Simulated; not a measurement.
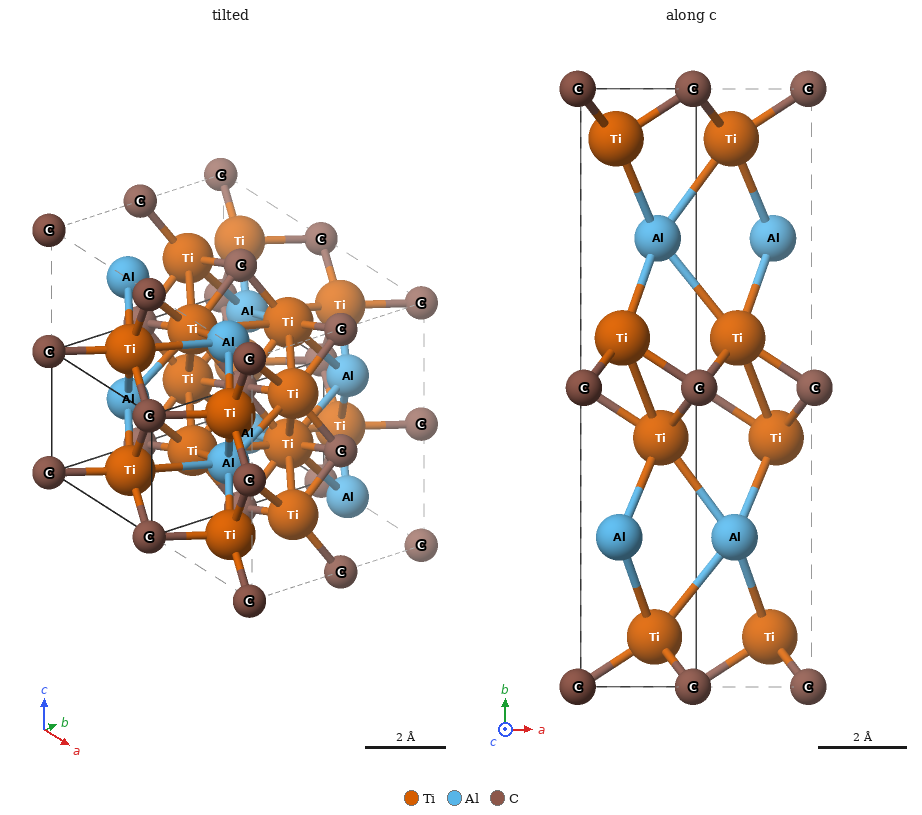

Structure drawing (ball-and-stick), viewed slightly off an axis and along the c axis. The drawing covers 2×1×2 cells, and the solid lines enclose one conventional unit cell. Cell: a = 3.055 Å, b = 13.718 Å, c = 3.055 Å, α = 90.00°, β = 120.00°, γ = 90.00°.

Characterise what is shown.

It has the composition Ti₂AlC. The symmetry is that of P2_1 (No. 4), on a primitive monoclinic lattice. There are 8 atoms in the cell: 4 Ti, 2 Al, 2 C. Neighbours within bonding distance: Ti 9, Al 6 and C 6. Not all metal-metal contacts are counted.

Starting structure: a structure listed in the Materials Project. The cell was then strained or its atoms displaced on purpose. It was the input of a calculation with the program.

Run time: the r2SCAN single point behind this (8 atoms in its input) took 93 s on 2 threads of AMD EPYC 7R43 (Zen 3), with a peak memory of 1.2 GiB. The host was shared, so the time is rough. The program was a development build.
